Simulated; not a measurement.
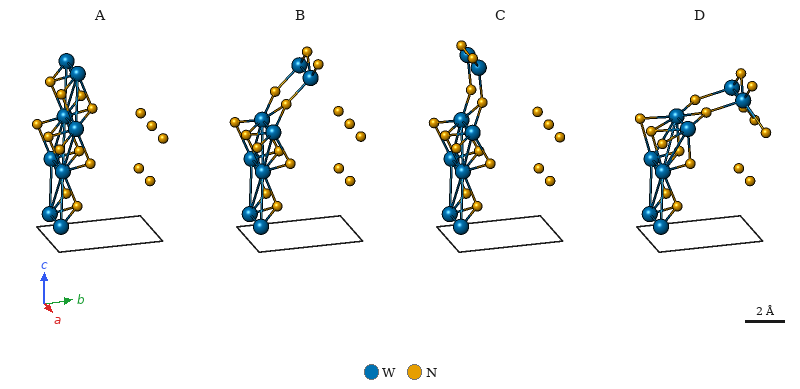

4 geometries from one constrained relaxation of a slab of composition W$_{2}$N$_{3}$ (cut from the R-3m phase), in shuffled order. Style: ball-and-stick. Shown: the 2 × 1 repeat of the cell, outlined in the plane, without the vacuum, slightly off an axis.

Case: clean slab, lower half held. The slab is the (1 0 1) face of WN2. 5 atoms are held fixed.

Computed with DFT PBE, scalar-relativistic, plane waves, PAW. (plane-wave cutoff 420 eV; k-point mesh 10 × 5 × 1; occupations gaussian; smearing width 0.05 eV; no spin polarisation; dipole correction; atoms relaxed in a fixed cell; force threshold 0.03 eV/Å; at most 70 steps)

Order the frames from highest to lowest energy.

Answer. A, C, B, D. They are steps 0, 13, 26, 42, at +3.350 eV per cell of the calculation, +1.409 eV per cell of the calculation, +1.236 eV per cell of the calculation relative to the last. The atom that moves furthest is an N atom (4.80 Å within the plane). By element the largest moves are N 4.80 Å, W 3.80 Å. The cell stays as it was. Some distances before and after: N–W 5.556 → 2.265 Å, W–W 5.965 → 2.754 Å, N–W 2.029 → 4.015 Å, W–W 3.018 → 3.707 Å. New near contacts form, among them: N–W (5.56 → 2.26 Å), N–W (5.56 → 2.27 Å). Near contacts open, among them: N–W (2.03 → 4.02 Å). Bond angles that change, for instance: W–N–W 96.1° → 132.0°, N–W–N 83.9° → 104.6°, W–N–W 96.1° → 83.7°. Over 42 geometry steps the energy falls by 3.350 eV per cell of the calculation. Largest force component left free by the constraints: 4.4 eV/Å at the start, 0.015 eV/Å at the end. Cost: 10 min on 2 threads of AMD EPYC 9R45 96-Core Processor (Zen 5), with other jobs on the host, peak memory 0.94 GiB.
